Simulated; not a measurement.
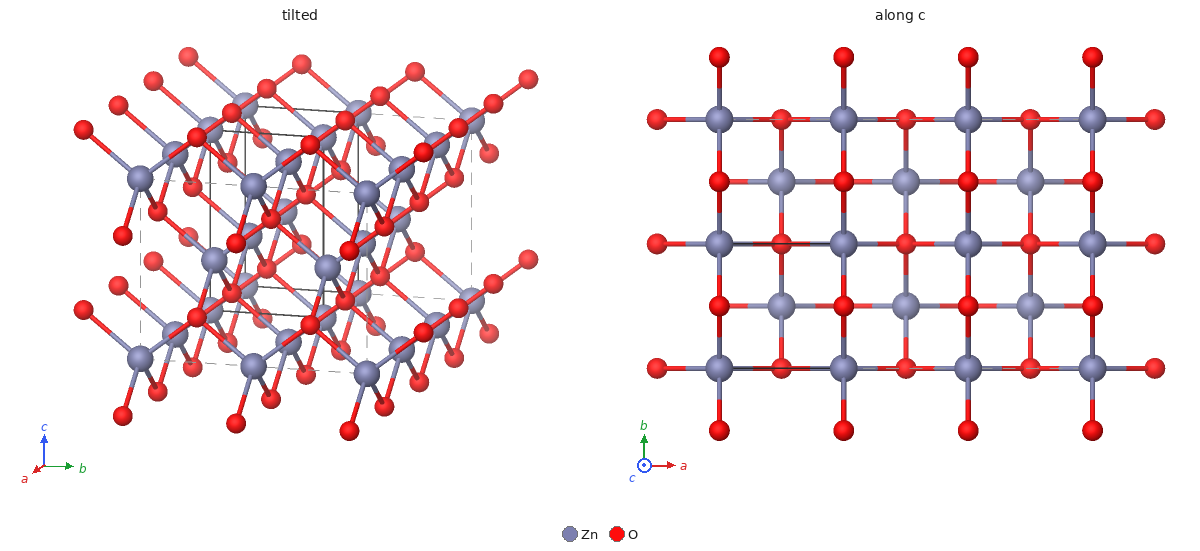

Structure drawing (ball-and-stick), viewed slightly off an axis and along the c axis. Shown are 3×2×1 repeats of the conventional unit cell, one of them outlined in solid lines. Some neighbours outside the box are added.

ZnO, space group I-4m2 (No. 119), a = 3.17 Å, b = 3.17 Å, c = 4.93 Å, α = 90.00°, β = 90.00°, γ = 90.00°.

All computed values are from the program, DFT LDA, scalar-relativistic, plane waves, PAW. Settings: a plane-wave cutoff of 420 eV, k-points about 0.17 Å⁻¹ apart, Gaussian smearing of 0.05 eV, no spin polarisation.

Question: How large a gap does the method give, if there is one?

Answer: A semiconductor at this level, with a gap of 0.47 eV on the k-mesh (the true edges may lie between mesh points, so the gap can be somewhat smaller).

Question: Which way would the volume go on relaxing?

Answer: The computed pressure is -12.5 GPa (stretched: it would shrink). The stress isn't hydrostatic: its largest component is 16.8 GPa in size.

The cell started as a structure as deposited in the Crystallography Open Database. The cell was then strained or its atoms displaced on purpose. It was run through an electronic-structure code as a DFT input.

At this level of theory the cell isn't at rest (stretched, at -13 GPa), so its distances can differ from those at equilibrium, the more so the softer the solid.

Cost: the LDA single point behind this (2 atoms in its input) took 3 s of wall time on one thread (processor not recorded). The program was a development build.
